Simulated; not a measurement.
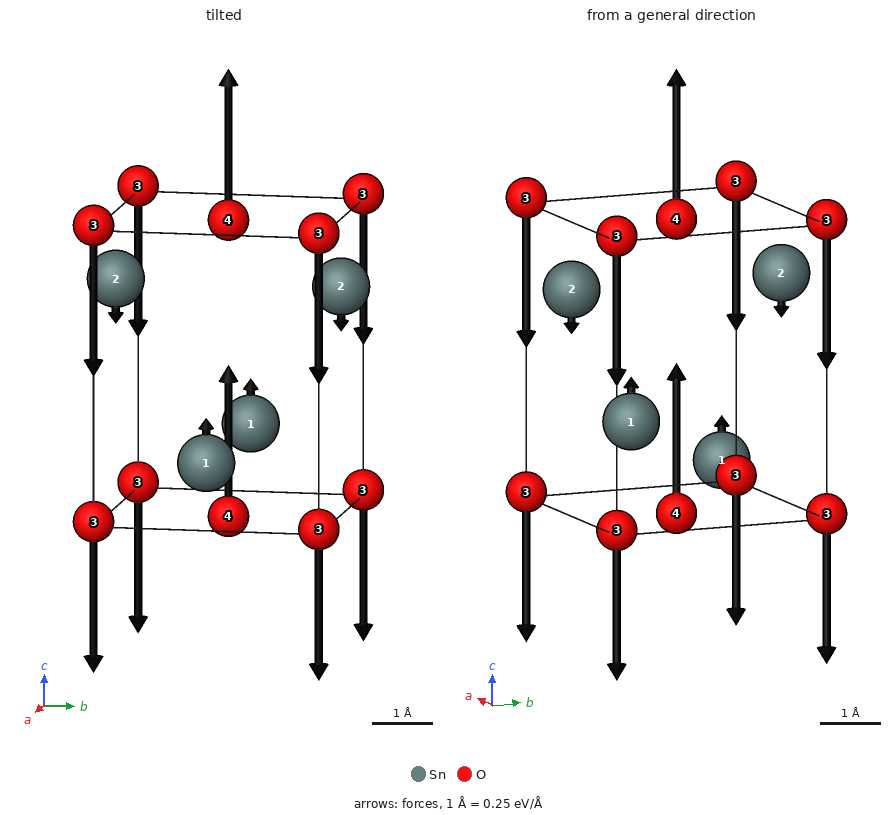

Drawn in the spheres-only manner and seen slightly off an axis and from a general direction. Atoms at the boundary of the simulation cell (the box) are drawn once for each face, edge or corner they touch. The arrows are the computed forces on the atoms.

System: SnO. Electronic-structure method: DFT PBE, scalar-relativistic, plane waves, PAW. Parameters: wavefunction cutoff 420 eV, a 10×10×8 mesh of k-points, Gaussian smearing of 0.05 eV, no spin polarisation.

Do the forces show a relaxed structure?

Answer. No. The atoms still feel forces of up to about 0.57 eV/Å, far above a usual threshold of 0.01 to 0.03 eV/Å.

On which atom is the force largest?

Answer. O3 and O4, about 0.57 eV/Å.

The structure comes from a structure as deposited in the Crystallography Open Database. The cell was then strained or its atoms displaced on purpose. It went into a calculation with the program.

Cost: the PBE single point behind this (4 atoms in its input) took 23 s (wall time) on 2 threads of Intel Xeon at 2.5 GHz (Skylake/Cascade Lake), with a peak memory of 0.55 GiB. The host was shared, so the time is rough. The program was a development build.
